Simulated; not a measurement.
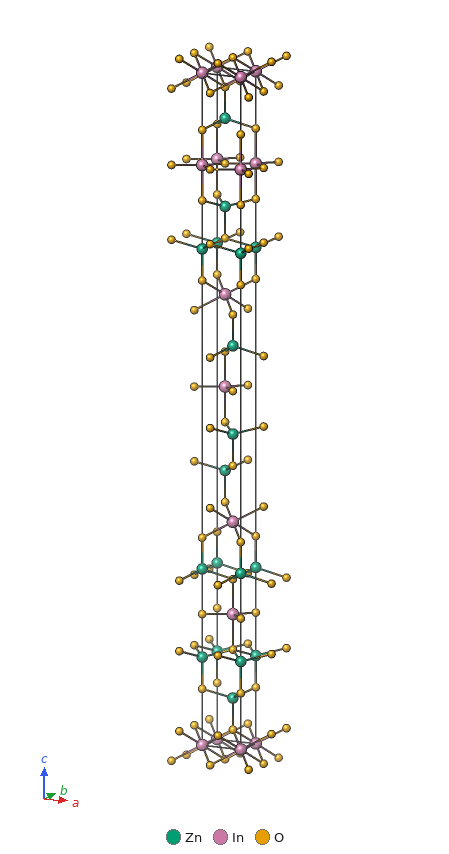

Ball-and-stick representation of a periodic structure, projected slightly off an axis. Thin lines show the conventional unit cell, with boundary atoms drawn in all their periodic places. Some atoms of the next cells are drawn as well.

Zn3In2O6, space group R3m (No. 160), a = 3.409 Å, b = 3.409 Å, c = 41.713 Å, α = 90.00°, β = 90.00°, γ = 120.00°. It goes back to a structure listed in the Materials Project. Earlier steps of the study, as a rule a relaxation of our own, may have changed the cell and positions, so they can lie some per cent off the listed ones. A calculation with the program used it as input.

This one geometry was computed with an electronic-structure code (DFT, plane waves, PAW) at five levels of theory: PBE with spin-orbit coupling, PBE0, r2SCAN, HSE06 and PBE. It was relaxed beforehand with r2SCAN.

Which level gives the highest pressure at this volume, and what does that say about its equilibrium volume?

Answer. Highest: PBE with spin-orbit coupling (5.8 GPa) and PBE (5.8 GPa), which points to the largest equilibrium volume. Lowest, with the smallest volume: PBE0 (0.1 GPa), r2SCAN (0.0 GPa) and HSE06 (0.3 GPa). Levels within 0.5 GPa of each other can't be told apart.

How does the band gap change with the level of theory?

Answer. PBE with spin-orbit coupling: a gap of 0.68 eV, direct; PBE: a gap of 0.70 eV, direct; r2SCAN: a gap of 1.08 eV, direct; HSE06: a gap of 2.23 eV, direct; PBE0: a gap of 2.91 eV, direct.

Collect the results in a table.

Answer.
| level | cutoff (eV) | k-mesh of the run's cell | gap (eV) | pressure (GPa) |
| --- | --- | --- | --- | --- |
| PBE with spin-orbit coupling | 420 | 8×8×8 | 0.68 | 5.8 |
| PBE0 | 420 | 6×6×6 | 2.91 | 0.1 |
| r2SCAN | 500 | 8×8×8 | 1.08 | 0.0 |
| HSE06 | 420 | 6×6×6 | 2.23 | 0.3 |
| PBE | 420 | 8×8×8 | 0.70 | 5.8 |

Gaps are taken on the k-mesh, the band path or extra points of each run.

Timing: 5 timed runs behind this (inputs of 11 atoms) took 14 s to 5 min of wall time each (median 30 s), on one NVIDIA H100 GPU, with 2 threads of AMD EPYC 7R13 (Zen 3). Among them: PBE band structure, 15 s; r2SCAN single point, 30 s; PBE0 single point, 4.3 min; HSE06 single point, 5 min. The times give a sense of scale, and aren't a controlled comparison. The hosts were shared with other jobs. The program was a development build.
